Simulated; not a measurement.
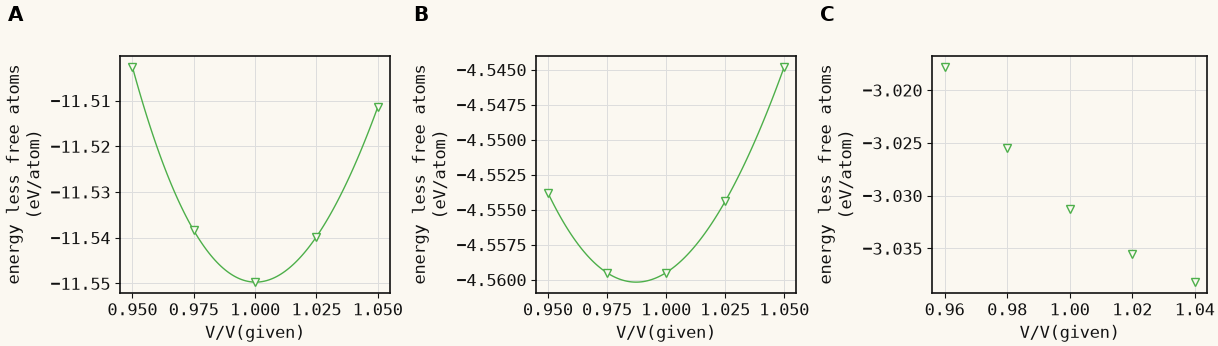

Each panel shows the energy less free atoms against V/V(given) for one of these solids: RbBr, Fm-3m (No. 225), 40.3 Å³/atom; Re, P6_3/mmc (No. 194), 15.0 Å³/atom; Sc, P6_3/mmc (No. 194), 25.0 Å³/atom.

How it was computed, with an electronic-structure code: periodic Kohn-Sham DFT of a crystal at fixed atoms, scaled to the stated factor times the given cell; pressure positive in compression, energy less spherical unpolarised free atoms. Level: PBE.

**Match the panels to the solids.**

A is Re (energy less free atoms from −11.5497 eV/atom to −11.5026 eV/atom, V0 14.96 Å³/atom, B0 363 GPa); B is Sc (energy less free atoms from −4.5595 eV/atom to −4.5448 eV/atom, V0 24.66 Å³/atom, B0 54.6 GPa); C is RbBr (energy less free atoms from −3.0382 eV/atom to −3.0178 eV/atom).

For RbBr, limits of the calculation: the volumes run don't bracket the minimum of the energy, so any equilibrium value is extrapolated.

For Re, limits of the calculation: no spin-orbit coupling on heavy atoms; the atomic fractions, and in a volume scan the shape, are frozen while scaling, which makes layered, chain and framework solids too stiff.

For Sc, limits of the calculation: the atomic fractions, and in a volume scan the shape, are frozen while scaling, which makes layered, chain and framework solids too stiff.

Cost: 15 timed runs behind this (inputs of 2 atoms) took 2.3 to 82 s of wall time each (median 5.3 s), on one thread of Arm Neoverse V1 (where recorded). Launch command of the longest: `dft run input.yaml --threads 1 --pin off --max-ram 2048MiB --backend cpu --events-out ev --progress --plain --runs-dir out`. Some hosts were shared, so the times are rough. The program was a development build.
